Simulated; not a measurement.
**In2O3: density, localisation and related maps**

```yaml
crystal:
  lattice:
    - [5.48700, 0.00000, 0.00000]
    - [-2.74350, 4.75188, 0.00000]
    - [0.00000, 0.00000, 14.51000]
  atoms:
    - { symbol: In, position: [0.66667, 0.33333, 0.19064] }
    - { symbol: In, position: [0.33333, 0.66667, 0.52398] }
    - { symbol: In, position: [0.00000, 0.00000, 0.85731] }
    - { symbol: In, position: [0.33333, 0.66667, 0.30936] }
    - { symbol: In, position: [0.00000, 0.00000, 0.64269] }
    - { symbol: In, position: [0.66667, 0.33333, 0.97602] }
    - { symbol: In, position: [0.00000, 0.00000, 0.14269] }
    - { symbol: In, position: [0.66667, 0.33333, 0.47602] }
    - { symbol: In, position: [0.33333, 0.66667, 0.80936] }
    - { symbol: In, position: [0.33333, 0.66667, 0.02398] }
    - { symbol: In, position: [0.00000, 0.00000, 0.35731] }
    - { symbol: In, position: [0.66667, 0.33333, 0.69064] }
    - { symbol: O, position: [0.96467, 0.33333, 0.08333] }
    - { symbol: O, position: [0.63133, 0.66667, 0.41667] }
    - { symbol: O, position: [0.29800, 0.00000, 0.75000] }
    - { symbol: O, position: [0.66667, 0.63133, 0.08333] }
    - { symbol: O, position: [0.33333, 0.96467, 0.41667] }
    - { symbol: O, position: [0.00000, 0.29800, 0.75000] }
    - { symbol: O, position: [0.36867, 0.03533, 0.08333] }
    - { symbol: O, position: [0.03533, 0.36867, 0.41667] }
    - { symbol: O, position: [0.70200, 0.70200, 0.75000] }
    - { symbol: O, position: [0.70200, 0.00000, 0.25000] }
    - { symbol: O, position: [0.36867, 0.33333, 0.58333] }
    - { symbol: O, position: [0.03533, 0.66667, 0.91667] }
    - { symbol: O, position: [0.00000, 0.70200, 0.25000] }
    - { symbol: O, position: [0.66667, 0.03533, 0.58333] }
    - { symbol: O, position: [0.33333, 0.36867, 0.91667] }
    - { symbol: O, position: [0.29800, 0.29800, 0.25000] }
    - { symbol: O, position: [0.96467, 0.63133, 0.58333] }
    - { symbol: O, position: [0.63133, 0.96467, 0.91667] }
```

Space group R-3c; computed pressure about 8 GPa in this cell.

All numbers below come from an electronic-structure code, DFT, PBE, plane-wave PAW, default files, scalar-relativistic.

In a PAW calculation such maps are meaningful between the atoms, not at the nuclei.

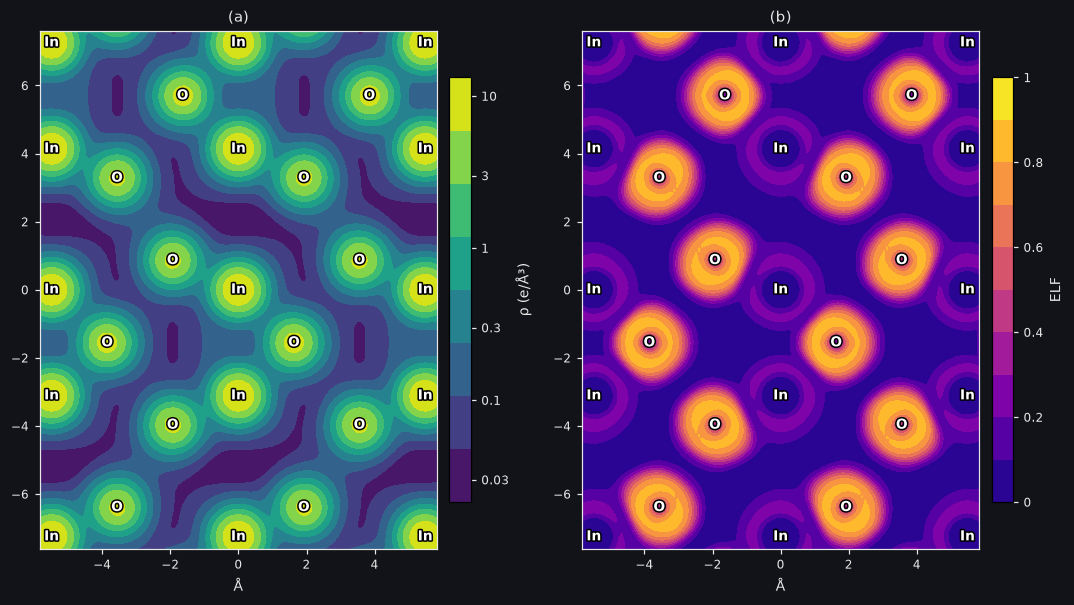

Figure 1. (a) valence pseudo-density; (b) ELF on the (100) plane of the conventional cell.

> What does the map show?

The plane passes through In and O nuclei. In–O (2.12 Å): the density is about 0.57 e/Å³ at the midpoint; the ELF peaks at about 0.80 in the valence shell of O, 0.6 Å from its nucleus, and is about 0.15 at the midpoint; no localised pair shows between them. In–O (2.26 Å): ρ is about 0.42 e/Å³ halfway; the ELF peaks at about 0.85 in the valence shell of O, 0.6 Å from its nucleus, and is about 0.15 at the midpoint (no shared electron pair shows on this line). Between the atoms the lowest density in this plane is 0.02 e/Å³.

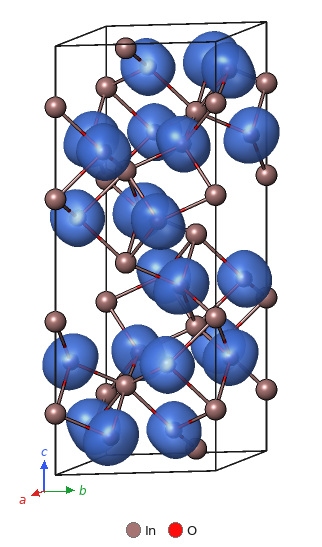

Figure 2. Isosurface of the ELF at 0.6 (blue), seen slightly off an axis. Only the valence region is drawn (cores and ρ < 0.01 e/Å³ removed). Sticks mark near contacts.

> What do the ELF domains correspond to?

At this value the surface marks out 18 regions wrapped around O (the valence shell of each), counted in one cell of 30 atoms. Regions shared between cells count once.

> Metal or insulator at this level of theory?

It is gapped, with a Kohn–Sham gap of 1.3 eV at the computed k-points (the band edges may lie off the mesh, which would make the gap smaller).

Timing: the run behind this (10 atoms in its input) took 6.5 s on 4 threads of Arm Neoverse V2, with a peak memory of 0.67 GiB. Command: `dft run input.yaml --threads 4 --pin off --max-ram 8192MiB --backend cpu --events-out ev --progress --plain --runs-dir out`. The host was shared, and the program was a development build.
